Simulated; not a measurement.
Take the following structure.

```cif
data_structure
_symmetry_space_group_name_H-M 'P 1'
_symmetry_Int_Tables_number 1
_cell_length_a 3.9765
_cell_length_b 3.9765
_cell_length_c 28.8326
_cell_angle_alpha 90.000
_cell_angle_beta 90.000
_cell_angle_gamma 120.000
_cell_volume 394.84
loop_
_atom_site_label
_atom_site_type_symbol
_atom_site_fract_x
_atom_site_fract_y
_atom_site_fract_z
_atom_site_occupancy
Sb1 Sb 0.33333 0.66667 0.47449 1
As1 As 0.66667 0.33333 0.52551 1
```

**What would you see if this were drawn?**

The solid is SbAs. The cell has 2 atoms, namely 1 Sb, 1 As. Sb is linked to three As in a trigonal pyramidal arrangement at 2.73 Å. Each As atom has three Sb in a trigonal pyramidal arrangement at 2.73 Å around it. The contacts within bonding distance build SbAs layers parallel to (001).

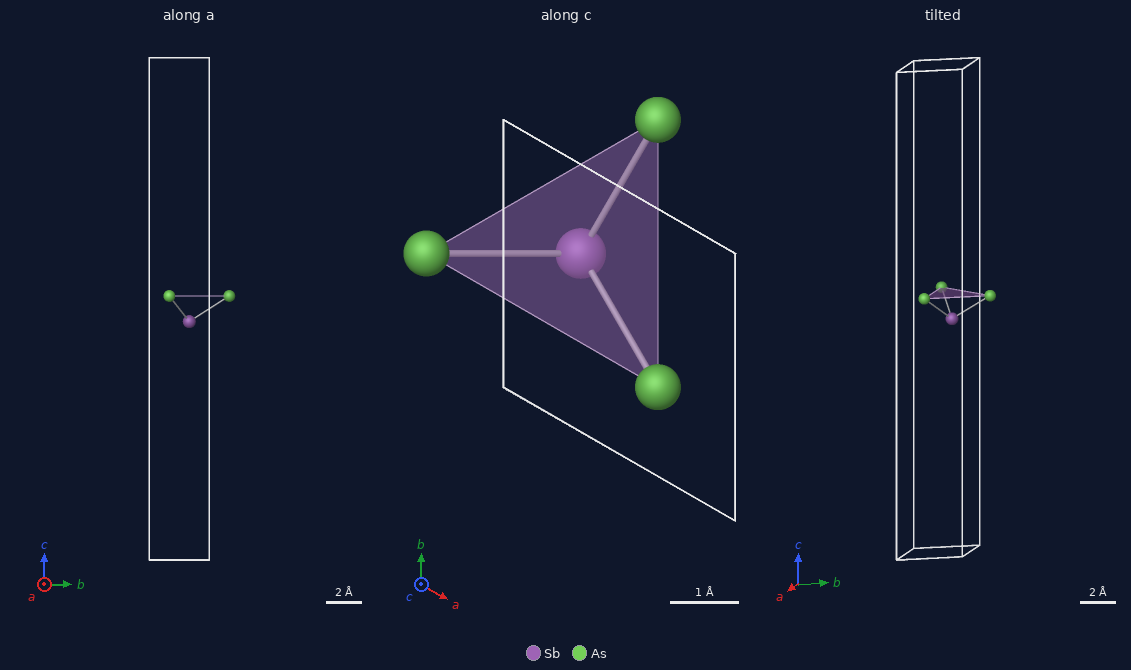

A polyhedral picture of a crystal structure, seen along the a axis, along the c axis and slightly off an axis. The box is the simulation cell; atoms on or close to its faces, edges and corners are drawn wherever they repeat. A few atoms beyond the faces are included. Colours: antimony purple, arsenic green.

The model was built from a structure based on an entry of the Materials Project, from which a slab or single sheet was cut. The cell was then strained or its atoms displaced on purpose. The atoms were relaxed in a fixed cell with the program, DFT PBE+D3(BJ), scalar-relativistic, plane waves, PAW.

Run time: the PBE+D3(BJ) relaxation behind this (2 atoms in its input) took 43 s of wall time on one thread (processor not recorded). Command: `dft run input.yaml --threads 1 --pin off --max-ram 3072MiB --backend cpu --events-out ev --progress --plain --runs-dir out`. The program was a development build.
